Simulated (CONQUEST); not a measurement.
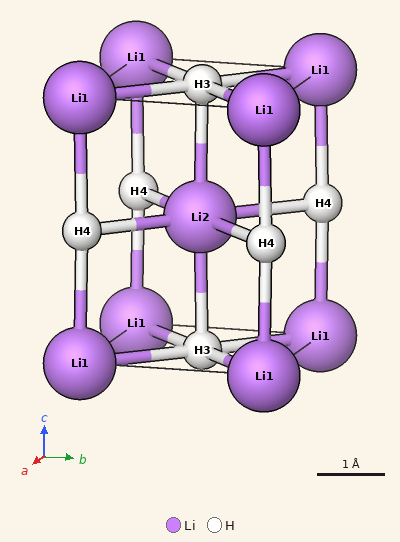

The starting structure (ball-and-stick view of the cell of the calculation, seen slightly off an axis; atoms are numbered from 1 in the order of the input). Near neighbours in the crystal (not all of them lie inside the picture): Li has 6 H at 2.00 to 2.07 Å; H has 6 Li at 2.00 to 2.07 Å.

**Run report: LiH, geometry relaxation (part 1 of 3)**

- system: LiH (Cm, 4 atoms in the cell)
- method: Kohn-Sham DFT of a periodic cell, BLYP, PseudoDojo NC PBE, no spin polarisation (CONQUEST 1.3)

The structure derives from an entry of the Crystallography Open Database. It belongs to a series of runs on one base structure; here: atoms moved at random by about 0.02 A.

Log:
```
Simulation cell dimensions:     5.4432 a0 x     5.4432 a0 x     7.6978 a0

      Atomic coordinates (a0)
         Atom         X         Y         Z  Species
            1    0.0154    5.4188    7.6849        1
            2    2.7370    2.6972    3.8360        1
            3    2.7014    2.7526    7.6699        2
            4    5.4230    0.0310    3.8210        2

         Monkhorst-Pack mesh:   6 x   6 x   4 gamma-centred
        This calculation includes non-local pseudopotentials,
         with a maximum core radius of     10.08002921

    Job title: LiH
    Job to be run: Combined CG atomic and cell relaxation

    Ground state search:
      Support functions represented with PAO basis
      1:1 PAO to SF mapping
      Non-spin-polarised electrons
      Solving for the K matrix using diagonalisation
      Using order  1 Methfessel-Paxton smearing

    Integration grid size:     32 x   32 x   40

    Integration grid spacing:  0.170 a0 x 0.170 a0 x 0.192 a0

    Number of species:  2
    --------------------------------------------------------
    |   #  mass (au)  Charge (e)  SF Rad (a0)  NSF  Label  |
    --------------------------------------------------------
    |   1      6.940       3.000       10.392    6  Li     |
    |   2      1.010       1.000        6.928    5  H      |
    --------------------------------------------------------
          SCF tolerance:                 0.00000100
          SCF iterations:               100

    LibXC version:  6. 2. 2
    Using the GGA functional Becke 88
    Using the GGA functional Lee, Yang & Parr

           radial cut-off to be used is taken to be max PAO cut-off radius for this species:   10.080029

           greatest ang. mom. for making density from PAOs:  1

           radial cut-off to be used is taken to be max PAO cut-off radius for this species:    6.727264

           greatest ang. mom. for making density from PAOs:  1
    Minimum blocs/proc is      640. Maximum blocs/proc is      640
    set_atom_dens: In set_atomic_density, electrons :       8.000000000000
 matrix_size & matrix_size_padH =           22          22

    Screened ion int: energy:      -7.070871054076 Ha

    full_cg_run: starting relaxation with safemin line minimisation
    full_cg_run: tolerance:   0.0010Ha/a0 maximum steps:   25
      PulayMixSC: Starting Pulay mixing, A_up =  0.500 A_dn =  0.500
      PulayMixSC: Spin non-polarised calculation.
          Proc:     0 findFermi_fixspin: Warning! Diag.NElecLess >= total number of electrons for spin channel  1 setting it equal to number of electrons, but this is slow and you may want to change it to something smaller.
          Harris-Foulkes Energy            :       -15.649305794165606 Ha
          Free Energy (E-TS)               :       -15.649303333233350 Ha
      PulayMixSC: Pulay iteration     1 residual:              0.15326E-01
          Proc:     0 findFermi_fixspin: Warning! Diag.NElecLess >= total number of electrons for spin channel  1 setting it equal to number of electrons, but this is slow and you may want to change it to something smaller.
          Harris-Foulkes Energy            :       -15.627525289282257 Ha
          Free Energy (E-TS)               :       -15.627522957947134 Ha
      PulayMixSC: Pulay iteration     2 residual:              0.44970E-02
          Proc:     0 findFermi_fixspin: Warning! Diag.NElecLess >= total number of electrons for spin channel  1 setting it equal to number of electrons, but this is slow and you may want to change it to something smaller.
          Harris-Foulkes Energy            :       -15.625360619363533 Ha
          Free Energy (E-TS)               :       -15.625358317079076 Ha
      PulayMixSC: Pulay iteration     3 residual:              0.54503E-03
          Proc:     0 findFermi_fixspin: Warning! Diag.NElecLess >= total number of electrons for spin channel  1 setting it equal to number of electrons, but this is slow and you may want to change it to something smaller.
          Harris-Foulkes Energy            :       -15.625386130781390 Ha
          Free Energy (E-TS)               :       -15.625383829327610 Ha
      PulayMixSC: Pulay iteration     4 residual:              0.70613E-04
          Proc:     0 findFermi_fixspin: Warning! Diag.NElecLess >= total number of electrons for spin channel  1 setting it equal to number of electrons, but this is slow and you may want to change it to something smaller.
          Harris-Foulkes Energy            :       -15.625385396428715 Ha
          Free Energy (E-TS)               :       -15.625383096747685 Ha
      PulayMixSC: Pulay iteration     5 residual:              0.19671E-04
          Proc:     0 findFermi_fixspin: Warning! Diag.NElecLess >= total number of electrons for spin channel  1 setting it equal to number of electrons, but this is slow and you may want to change it to something smaller.
          Harris-Foulkes Energy            :       -15.625385270803850 Ha
          Free Energy (E-TS)               :       -15.625382971712538 Ha
      PulayMixSC: Pulay iteration     6 residual:              0.17833E-06
      PulayMixSC: Reached SCF tolerance of  0.17833E-06 after      6 iterations
      | Number of electrons      =         8.000050
      | GS Energy with kT -> 0   =       -15.625383738076309 Ha
      | Free Energy as E-TS      =       -15.625382971712538 Ha
      |* Harris-Foulkes energy   =       -15.625385270803850 Ha
      |* DFT total energy        =       -15.625385270815219 Ha

      force: Forces on atoms (Ha/a0)
      force:  Atom   X              Y              Z
      force:     1  -0.0002985446   0.0004672076  -0.0001196245
      force:     2  -0.0002985446   0.0004672076  -0.0001196245
      force:     3   0.0003456793  -0.0005315490   0.0001485847
      force:     4   0.0003456793  -0.0005315490   0.0001485847

      force: Maximum force :        0.00053155(Ha/a0) on atom         4 in y direction
      force: Force Residual:        0.00061067 Ha/a0
      force: Total stress:          0.63815495     0.64560370     0.65370360 GPa
      force: Average pressure:     -0.64582075 GPa

      get_E_and_F: Change in energy during last step of electronic optimisation:  0.12562E-06

    GeomOpt - Iter:    0 MaxF:   0.00053155 Ha/a0 H:     -15.62538527 Ha MaxS:   0.65370360 GPa

WARNING:  Maximum force below threshold; consider only optimising cell

      safemin_full: seeking bracketing triplet of points

      PulayMixSC: Starting Pulay mixing, A_up =  0.500 A_dn =  0.500
      PulayMixSC: Spin non-polarised calculation.
          Proc:     0 findFermi_fixspin: Warning! Diag.NElecLess >= total number of electrons for spin channel  1 setting it equal to number of electrons, but this is slow and you may want to change it to something smaller.
          Harris-Foulkes Energy            :       -15.625408365484553 Ha
          Free Energy (E-TS)               :       -15.625406077669636 Ha
      PulayMixSC: Pulay iteration     1 residual:              0.60463E-04
          Proc:     0 findFermi_fixspin: Warning! Diag.NElecLess >= total number of electrons for spin channel  1 setting it equal to number of electrons, but this is slow and you may want to change it to something smaller.
          Harris-Foulkes Energy            :       -15.625408659740707 Ha
          Free Energy (E-TS)               :       -15.625406370011506 Ha
      PulayMixSC: Pulay iteration     2 residual:              0.27791E-04
          Proc:     0 findFermi_fixspin: Warning! Diag.NElecLess >= total number of electrons for spin channel  1 setting it equal to number of electrons, but this is slow and you may want to change it to something smaller.
          Harris-Foulkes Energy            :       -15.625408288342928 Ha
          Free Energy (E-TS)               :       -15.625406000053367 Ha
      PulayMixSC: Pulay iteration     3 residual:              0.77385E-06
      PulayMixSC: Reached SCF tolerance of  0.77385E-06 after      3 iterations
      | Number of electrons      =         8.000049
      | GS Energy with kT -> 0   =       -15.625406762816553 Ha
      | Free Energy as E-TS      =       -15.625406000053367 Ha
      |* Harris-Foulkes energy   =       -15.625408288342928 Ha
      |* DFT total energy        =       -15.625408288396436 Ha
      get_E_and_F: Change in energy during last step of electronic optimisation:  0.37140E-06
      PulayMixSC: Starting Pulay mixing, A_up =  0.500 A_dn =  0.500
      PulayMixSC: Spin non-polarised calculation.
          Proc:     0 findFermi_fixspin: Warning! Diag.NElecLess >= total number of electrons for spin channel  1 setting it equal to number of electrons, but this is slow and you may want to change it to something smaller.
          Harris-Foulkes Energy            :       -15.625428412297701 Ha
          Free Energy (E-TS)               :       -15.625426132473249 Ha
      PulayMixSC: Pulay iteration     1 residual:              0.60438E-04
          Proc:     0 findFermi_fixspin: Warning! Diag.NElecLess >= total number of electrons for spin channel  1 setting it equal to number of electrons, but this is slow and you may want to change it to something smaller.
          Harris-Foulkes Energy            :       -15.625427966261551 Ha
          Free Energy (E-TS)               :       -15.625425687606489 Ha
      PulayMixSC: Pulay iteration     2 residual:              0.27760E-04
          Proc:     0 findFermi_fixspin: Warning! Diag.NElecLess >= total number of electrons for spin channel  1 setting it equal to number of electrons, but this is slow and you may want to change it to something smaller.
          Harris-Foulkes Energy            :       -15.625427986862521 Ha
          Free Energy (E-TS)               :       -15.625425707997797 Ha
      PulayMixSC: Pulay iteration     3 residual:              0.77254E-06
      PulayMixSC: Reached SCF tolerance of  0.77254E-06 after      3 iterations
      | Number of electrons      =         8.000047
      | GS Energy with kT -> 0   =       -15.625426467619372 Ha
      | Free Energy as E-TS      =       -15.625425707997797 Ha
      |* Harris-Foulkes energy   =       -15.625427986862521 Ha
      |* DFT total energy        =       -15.625427986915103 Ha
      get_E_and_F: Change in energy during last step of electronic optimisation: -0.20601E-07
      PulayMixSC: Starting Pulay mixing, A_up =  0.500 A_dn =  0.500
      PulayMixSC: Spin non-polarised calculation.
          Proc:     0 findFermi_fixspin: Warning! Diag.NElecLess >= total number of electrons for spin channel  1 setting it equal to number of electrons, but this is slow and you may want to change it to something smaller.
          Harris-Foulkes Energy            :       -15.625458278557428 Ha
          Free Energy (E-TS)               :       -15.625456015058687 Ha
      PulayMixSC: Pulay iteration     1 residual:              0.11975E-03
          Proc:     0 findFermi_fixspin: Warning! Diag.NElecLess >= total number of electrons for spin channel  1 setting it equal to number of electrons, but this is slow and you may want to change it to something smaller.
          Harris-Foulkes Energy            :       -15.625457788248980 Ha
          Free Energy (E-TS)               :       -15.625455523850377 Ha
      PulayMixSC: Pulay iteration     2 residual:              0.54992E-04
          Proc:     0 findFermi_fixspin: Warning! Diag.NElecLess >= total number of electrons for spin channel  1 setting it equal to number of electrons, but this is slow and you may want to change it to something smaller.
          Harris-Foulkes Energy            :       -15.625457394775520 Ha
          Free Energy (E-TS)               :       -15.625455131325435 Ha
      PulayMixSC: Pulay iteration     3 residual:              0.15264E-05
          Proc:     0 findFermi_fixspin: Warning! Diag.NElecLess >= total number of electrons for spin channel  1 setting it equal to number of electrons, but this is slow and you may want to change it to something smaller.
          Harris-Foulkes Energy            :       -15.625458265504577 Ha
          Free Energy (E-TS)               :       -15.625455998410969 Ha
      PulayMixSC: Pulay iteration     4 residual:              0.22049E-06
      PulayMixSC: Reached SCF tolerance of  0.22049E-06 after      4 iterations
      | Number of electrons      =         8.000047
      | GS Energy with kT -> 0   =       -15.625456754108837 Ha
      | Free Energy as E-TS      =       -15.625455998410969 Ha
      |* Harris-Foulkes energy   =       -15.625458265504577 Ha
      |* DFT total energy        =       -15.625458265501113 Ha
      get_E_and_F: Change in energy during last step of electronic optimisation: -0.87073E-06
      PulayMixSC: Starting Pulay mixing, A_up =  0.500 A_dn =  0.500
      PulayMixSC: Spin non-polarised calculation.
          Proc:     0 findFermi_fixspin: Warning! Diag.NElecLess >= total number of electrons for spin channel  1 setting it equal to number of electrons, but this is slow and you may want to change it to something smaller.
          Harris-Foulkes Energy            :       -15.625483473664861 Ha
          Free Energy (E-TS)               :       -15.625481222831556 Ha
      PulayMixSC: Pulay iteration     1 residual:              0.23839E-03
          Proc:     0 findFermi_fixspin: Warning! Diag.NElecLess >= total number of electrons for spin channel  1 setting it equal to number of electrons, but this is slow and you may want to change it to something smaller.
          Harris-Foulkes Energy            :       -15.625479716817939 Ha
          Free Energy (E-TS)               :       -15.625477469740138 Ha
      PulayMixSC: Pulay iteration     2 residual:              0.10934E-03
          Proc:     0 findFermi_fixspin: Warning! Diag.NElecLess >= total number of electrons for spin channel  1 setting it equal to number of electrons, but this is slow and you may want to change it to something smaller.
          Harris-Foulkes Energy            :       -15.625479706652140 Ha
          Free Energy (E-TS)               :       -15.625477456530808 Ha
      PulayMixSC: Pulay iteration     3 residual:              0.30304E-05
          Proc:     0 findFermi_fixspin: Warning! Diag.NElecLess >= total number of electrons for spin channel  1 setting it equal to number of electrons, but this is slow and you may want to change it to something smaller.
          Harris-Foulkes Energy            :       -15.625479369109748 Ha
          Free Energy (E-TS)               :       -15.625477120402895 Ha
      PulayMixSC: Pulay iteration     4 residual:              0.51710E-06
      PulayMixSC: Reached SCF tolerance of  0.51710E-06 after      4 iterations
      | Number of electrons      =         8.000047
      | GS Energy with kT -> 0   =       -15.625477869971846 Ha
      | Free Energy as E-TS      =       -15.625477120402895 Ha
      |* Harris-Foulkes energy   =       -15.625479369109748 Ha
      |* DFT total energy        =       -15.625479369119308 Ha
      get_E_and_F: Change in energy during last step of electronic optimisation:  0.33754E-06
      PulayMixSC: Starting Pulay mixing, A_up =  0.500 A_dn =  0.500
      PulayMixSC: Spin non-polarised calculation.
          Proc:     0 findFermi_fixspin: Warning! Diag.NElecLess >= total number of electrons for spin channel  1 setting it equal to number of electrons, but this is slow and you may want to change it to something smaller.
          Harris-Foulkes Energy            :       -15.625371031624896 Ha
          Free Energy (E-TS)               :       -15.625368790316612 Ha
      PulayMixSC: Pulay iteration     1 residual:              0.47513E-03
          Proc:     0 findFermi_fixspin: Warning! Diag.NElecLess >= total number of electrons for spin channel  1 setting it equal to number of electrons, but this is slow and you may want to change it to something smaller.
          Harris-Foulkes Energy            :       -15.625359512680665 Ha
          Free Energy (E-TS)               :       -15.625357272276496 Ha
      PulayMixSC: Pulay iteration     2 residual:              0.21735E-03
          Proc:     0 findFermi_fixspin: Warning! Diag.NElecLess >= total number of electrons for spin channel  1 setting it equal to number of electrons, but this is slow and you may want to change it to something smaller.
          Harris-Foulkes Energy            :       -15.625357096763006 Ha
          Free Energy (E-TS)               :       -15.625354853894333 Ha
      PulayMixSC: Pulay iteration     3 residual:              0.61062E-05
          Proc:     0 findFermi_fixspin: Warning! Diag.NElecLess >= total number of electrons for spin channel  1 setting it equal to number of electrons, but this is slow and you may want to change it to something smaller.
          Harris-Foulkes Energy            :       -15.625356518970401 Ha
          Free Energy (E-TS)               :       -15.625354278478284 Ha
      PulayMixSC: Pulay iteration     4 residual:              0.13965E-05
          Proc:     0 findFermi_fixspin: Warning! Diag.NElecLess >= total number of electrons for spin channel  1 setting it equal to number of electrons, but this is slow and you may want to change it to something smaller.
          Harris-Foulkes Energy            :       -15.625357210511996 Ha
          Free Energy (E-TS)               :       -15.625354967154946 Ha
      PulayMixSC: Pulay iteration     5 residual:              0.60030E-07
      PulayMixSC: Reached SCF tolerance of  0.60030E-07 after      5 iterations
      | Number of electrons      =         8.000050
      | GS Energy with kT -> 0   =       -15.625355714940630 Ha
      | Free Energy as E-TS      =       -15.625354967154946 Ha
      |* Harris-Foulkes energy   =       -15.625357210511996 Ha
      |* DFT total energy        =       -15.625357210511714 Ha
      get_E_and_F: Change in energy during last step of electronic optimisation: -0.69154E-06

      safemin_full: Interpolating minimum
```

The command was `Conquest`.
